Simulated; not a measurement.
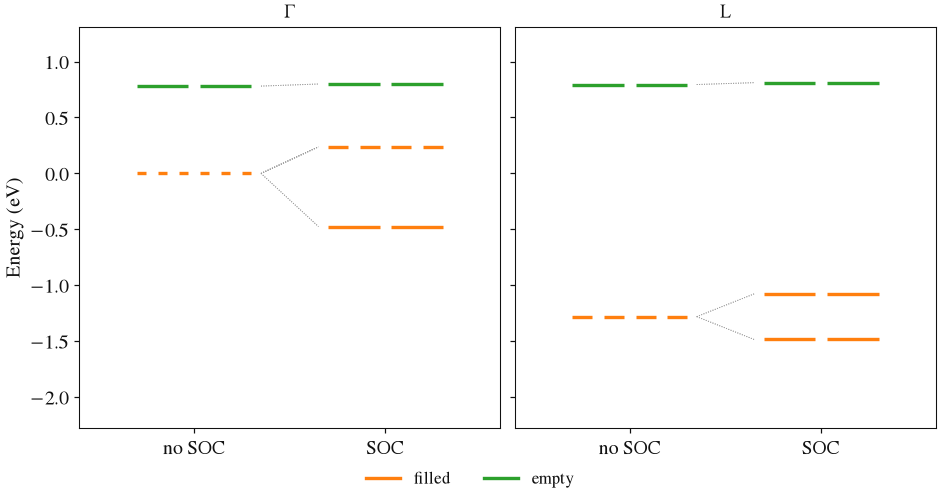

Levels at Γ and L, each bar one state with spin counted. Zero is the valence top without spin-orbit coupling, and the two sets are aligned on the mean of the six top valence states at Γ.

System: zincblende GaSb, space group F-43m, 2 atoms in the primitive cell, volume scaled by a factor 0.96; cubic a = 6.035 Å. Run without spin-orbit coupling: r2SCAN, built-in PAW, 8×8×8 k mesh, 500 eV cutoff, Fermi-Dirac smearing of 0.05 eV. Run with it: r2SCAN, built-in PAW, 8×8×8 k mesh, 500 eV cutoff, Fermi-Dirac smearing of 0.05 eV. Neither carries moments.

How does spin-orbit coupling split the valence top at Γ?

Answer. The threefold valence top at Γ (six states with spin) splits into a fourfold level on top and a twofold one 0.71 eV below it, the split-off level.

What happens to the direct gaps?

Answer. The vertical gap goes from 0.78 to 0.56 eV at Γ and from 2.08 to 1.89 eV at L. A third of the splitting is 0.24 eV, which accounts for the change at Γ: the fourfold level rises by about that much.

And the smallest gap over all k points computed?

Answer. It narrows from 0.78 eV (valence top at Γ, conduction bottom at Γ) to 0.56 eV.

The PAW data sets were made with another functional. LDA, GGA and most meta-GGA functionals understate gaps.

Wall times with 2 atoms in the input: r2SCAN single point, 3.9 s on 2 threads of Arm Neoverse V2; r2SCAN single point with spin-orbit coupling, 21 s on 2 threads of Arm Neoverse V1. Launch command: `dft run input.yaml --threads 2 --pin off --max-ram 5120MiB --backend cpu --events-out ev --progress --plain --runs-dir out`. This isn't a like-for-like benchmark. The hosts were shared, and the program was a development build.
